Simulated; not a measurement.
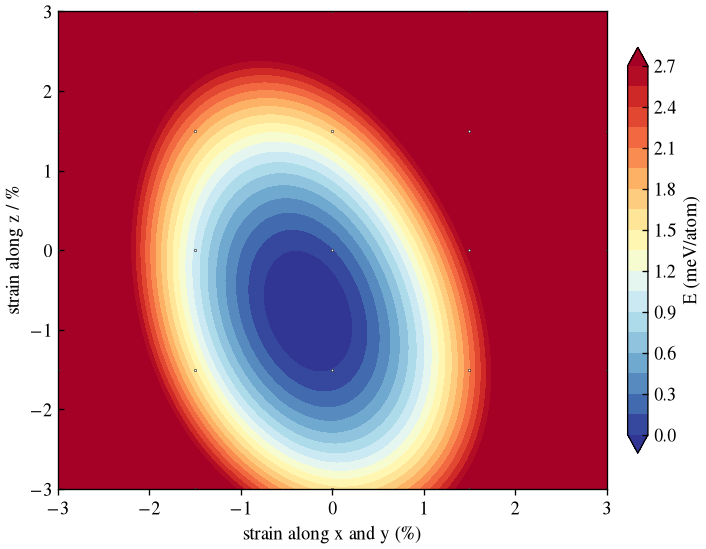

LiBr (P6_3mc, No. 186; 4 atoms in the cell). 
- The cell is strained homogeneously, by one strain along x and y and another along z, with fractional coordinates fixed (x along [1 0 0], z along [0 0 1] of the conventional cell).
- Coordinates scanned: (1) strain along x and y; (2) strain along z.
- The scan uses a 5 × 5 grid.
- Points are written as (first, second).
- Energies: meV/atom, counted from the lowest grid point.
- The reference cell is the one listed in the database, not relaxed at this level.
- Theory: DFT PBEsol, scalar-relativistic, plane waves, PAW. Settings: cutoff 420 eV, k-mesh 6×6×4 in the order of the run's cell vectors, gaussian smearing 0.05 eV, no spin polarisation.

In the figure: filled contours, dots at the grid points, one colour for all values above the top of the scale. Between grid points the surface is interpolated.

Estimate the clamped-ion elastic constants that this map fixes.

With the cell volume of 99.3 Å³, the curvatures of the interpolated surface at its minimum give C₁₁ + C₂₂ + 2C₁₂ ≈ 105 GPa, C₃₃ ≈ 45 GPa and C₁₃ + C₂₃ ≈ 18 GPa (clamped ions, Cartesian axes of the cell). A stretch of 1 % along z with free sides (kept equal in x and y) would change the in-plane lengths by about −0.17 %.
